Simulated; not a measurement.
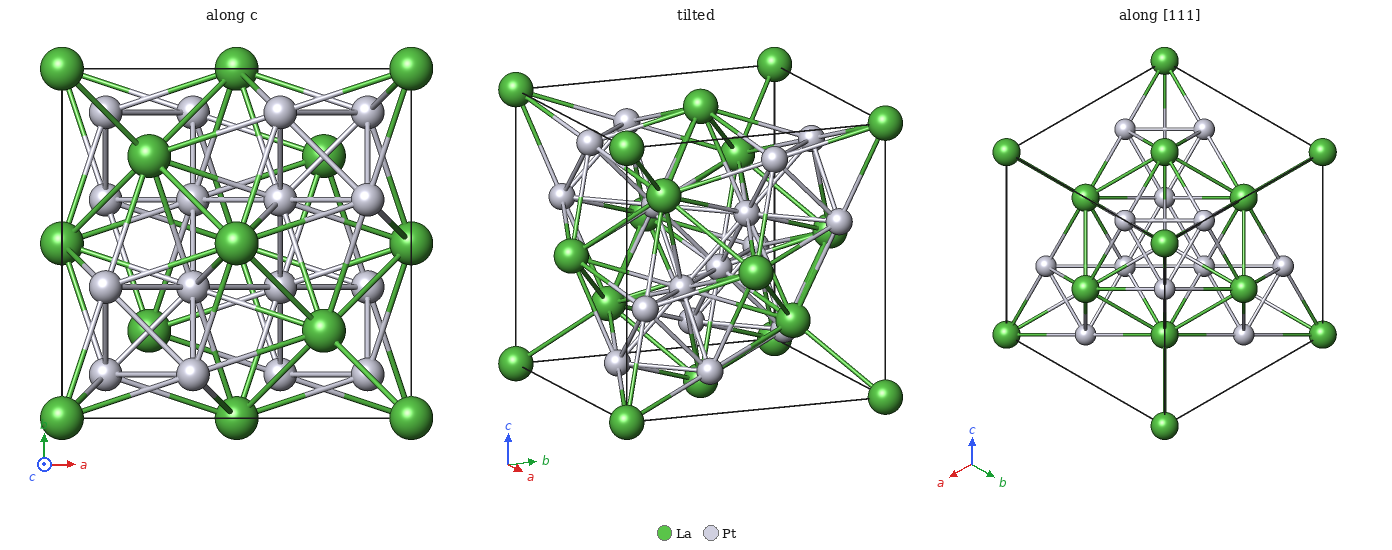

The figure gives a ball-and-stick picture of the atoms, viewed along the c axis, slightly off an axis and along [111]. Thin lines show the conventional unit cell, with boundary atoms drawn in all their periodic places. Cell: a = 7.824 Å, b = 7.824 Å, c = 7.824 Å, α = 90.00°, β = 90.00°, γ = 90.00°.

What can be read from this drawing?

- The stoichiometry is LaPt$_{2}$.
- Space group Fd-3m (No. 227), lattice face-centred cubic.
- This arrangement goes by the name cubic Laves phase (C15, MgCu₂ type).
- Cell content: 8 La, 16 Pt, that is 8 formula units.
- The coordination shell of La holds twelve Pt and four La (about 3.2 Å to Pt, 3.4 Å to La). The Pt atoms are each bonded to six La and six Pt (about 3.2 Å to La, 2.8 Å to Pt).
- The bonds build a three-dimensional framework.

Starting structure: a structure listed in the Materials Project. Earlier steps of the study may have refined or changed the cell and positions. It went into a calculation with the program.

Cost: the PBE single point behind this (6 atoms in its input) needed 2.3 s of wall time on one thread of Intel Xeon 6975P-C (Granite Rapids), with a peak memory of 0.46 GiB. The host was shared with other jobs. The program was a development build.
